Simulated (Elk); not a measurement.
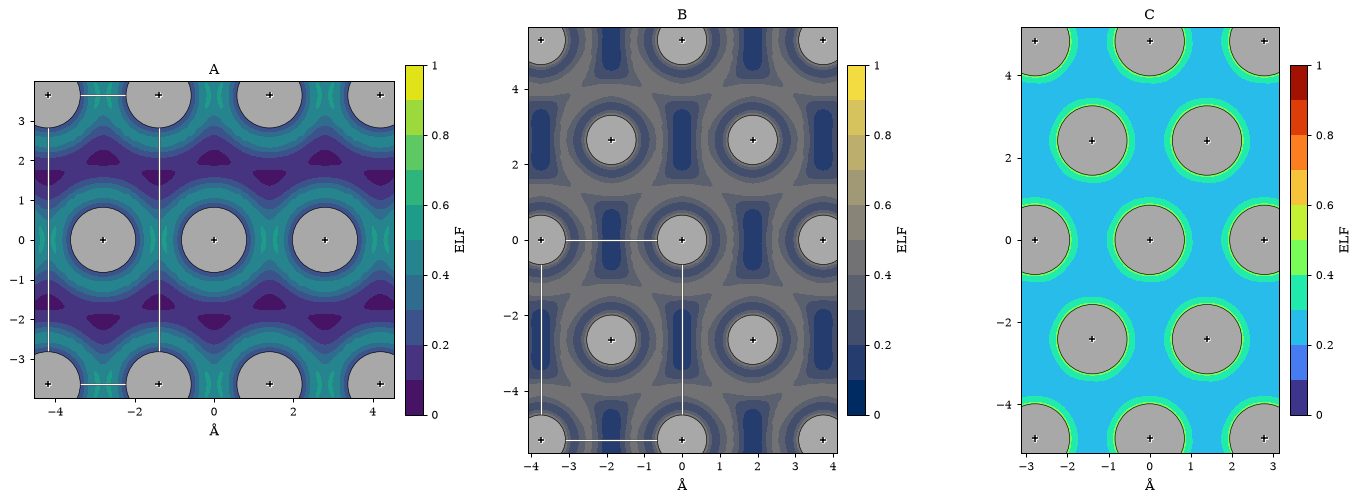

The ELF of 3 systems, each on a plane through atoms (crosses mark nuclei in the plane; grey discs cover the cores).

Computed with DFT, PBE, all-electron APW+lo, Dirac cores, scalar-relativistic bands in Elk 11.2.3 (patched build).

System 1: Ge, the (110) plane of the conventional cell. Space group I4₁/amd; a cell that goes back to a database of computed crystals (as listed there, or changed since), not necessarily the ambient phase.

```
Ge
1.0
     5.14898    0.00000    0.00000
     0.00000    5.14898    0.00000
     0.00000    0.00000    2.79483
Ge
4
Direct
  0.50000 0.00000 0.25000
  0.00000 0.50000 0.75000
  0.00000 0.00000 0.50000
  0.50000 0.50000 0.00000
```

System 2: Sb, the (101̄) plane of the conventional cell. Space group Im-3m; a cell that goes back to a database of computed crystals (as listed there, or changed since), not necessarily the ambient phase.

System 3: Pt, the (111) plane of the conventional cell. Space group Fm-3m; a cell that goes back to a database of computed crystals (as listed there, or changed since), not necessarily the ambient phase.

```cif
data_structure
_symmetry_space_group_name_H-M 'P 1'
_symmetry_Int_Tables_number 1
_cell_length_a 3.9432
_cell_length_b 3.9432
_cell_length_c 3.9432
_cell_angle_alpha 90.000
_cell_angle_beta 90.000
_cell_angle_gamma 90.000
_cell_volume 61.31
loop_
_atom_site_label
_atom_site_type_symbol
_atom_site_fract_x
_atom_site_fract_y
_atom_site_fract_z
_atom_site_occupancy
Pt1 Pt 0.00000 0.00000 0.00000 1
Pt2 Pt 0.50000 0.50000 0.00000 1
Pt3 Pt 0.50000 0.00000 0.50000 1
Pt4 Pt 0.00000 0.50000 0.50000 1
```

> Match each panel to its system.

Panel A is system 1, Ge: the plane holds Ge. Ge–Ge (2.79 Å): the ELF is about 0.50 at the midpoint. Panel B is system 2, Sb: the plane holds Sb. Sb–Sb (3.24 Å): the ELF is about 0.40 at the midpoint (no shared electron pair shows on this line). Panel C is system 3, Pt: the plane holds Pt. Pt–Pt (2.79 Å): the ELF is about 0.30 at the midpoint; no shared electron pair shows on this line.

Run times: 3 timed runs behind this needed 38 s to 2.5 min of wall time each, on one thread of Arm Neoverse N1. Launch command: `OMP_NUM_THREADS=1 elk`. The hosts were shared, so the times are rough.
